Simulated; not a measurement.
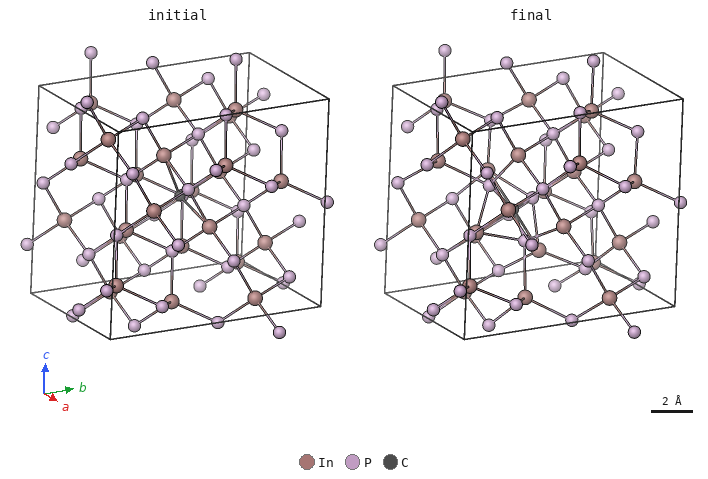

The structure of a defect cell of composition In₂₄P₂₄C before (left) and after (right) a relaxation, at one scale.

A ball-and-stick model of the cell of the calculation (origin shifted), seen slightly off an axis.

Case: C interstitial, charge +0, atoms relaxed at the host's cell.

The calculation used DFT PBE, scalar-relativistic, plane waves, PAW. (plane-wave cutoff 420 eV; k-point mesh 2 × 2 × 2; occupations gaussian; smearing width 0.01 eV; mesh shifted by (0.5, 0.5, 0.5); no spin polarisation; atoms relaxed in a fixed cell; force threshold 0.025 eV/Å; at most 45 steps)

> Summarise the run.

After 11 accepted moves (12 points after the start) the energy has fallen by 2.015 eV per cell of the calculation. The largest force component goes from 0.34 to 0.021 eV/Å. 1 step only repeated the SCF at the same geometry. The C atom moves most: 1.41 Å along [−1 −1 −1]. By element the largest moves are C 1.41 Å, P 0.55 Å, In 0.30 Å. The cell doesn't change. Among the contacts that change: C–P 2.781 → 1.886 Å, C–In 2.723 → 3.606 Å, C–In 3.291 → 2.861 Å, In–P 2.578 → 2.905 Å. Among the angles between lasting bonds that change: P–In–P 109.3° → 76.9°, In–P–In 109.3° → 128.6°, In–P–In 109.3° → 93.8°.
